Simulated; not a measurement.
System: Pt (space group P6_3/mmc).

Method: plane-wave DFT, no spin polarisation; energies at scaled volumes of the given cell, shape and fractions fixed, counted from the fit's minimum, third-order Birch-Murnaghan fit. All runs: no spin polarisation.

- k mesh: 6×6×4
- occupations: Fermi–Dirac
- smearing width: 0.05 eV
- potentials: built-in PAW
- wave cutoff: 420 eV
- density cutoff: 1680 eV

What does the calculation give for the energy against volume, with one curve for each functional? The cases: PBE0; HSE06.

The fitted equilibrium volumes, smallest first, are PBE0 15.188, HSE06 15.198 Å³/atom. The fitted bulk moduli, smallest first, are HSE06 274.3, PBE0 277.9 GPa.

PBE0:
```json
{"volume (Å³/atom)": "14.87", "energy (meV/atom)": "6"}
{"volume (Å³/atom)": "15.18", "energy (meV/atom)": "0"}
{"volume (Å³/atom)": "15.50", "energy (meV/atom)": "5"}
{"volume (Å³/atom)": "15.81", "energy (meV/atom)": "20"}
{"volume (Å³/atom)": "16.13", "energy (meV/atom)": "44"}
{"volume (Å³/atom)": "16.45", "energy (meV/atom)": "75"}
{"volume (Å³/atom)": "16.76", "energy (meV/atom)": "112"}
```

HSE06:
```json
{"volume (Å³/atom)": "14.87", "energy (meV/atom)": "7"}
{"volume (Å³/atom)": "15.18", "energy (meV/atom)": "0"}
{"volume (Å³/atom)": "15.50", "energy (meV/atom)": "5"}
{"volume (Å³/atom)": "15.81", "energy (meV/atom)": "20"}
{"volume (Å³/atom)": "16.13", "energy (meV/atom)": "43"}
{"volume (Å³/atom)": "16.45", "energy (meV/atom)": "74"}
{"volume (Å³/atom)": "16.76", "energy (meV/atom)": "111"}
```

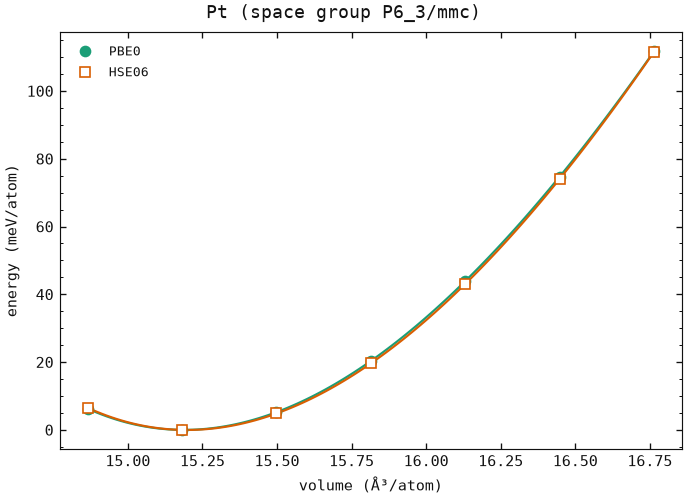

Keep in mind: coarse k mesh; spin-orbit coupling left out, heavy elements; the atomic fractions, and in a volume scan the shape, are frozen while scaling, which makes layered, chain and framework solids too stiff.

Wall-clock times with 2 atoms in the input: HSE06 single point (7 runs), 15 to 23 s each on one NVIDIA H100 GPU, with 2 threads; PBE0 single point (7 runs), 68 to 95 s each on 2 threads; HSE06 equation of state, 2.3 min on 2 threads; PBE0 equation of state, 9.5 min on 2 threads. They ran on 2 threads of AMD EPYC 7R13 (Zen 3) or Intel Xeon at 2.5 GHz (Skylake/Cascade Lake), plus one NVIDIA H100 GPU for 7 of the runs. Each time covers all that its run computed. The hosts were shared, so the times are rough. The program was a development build.
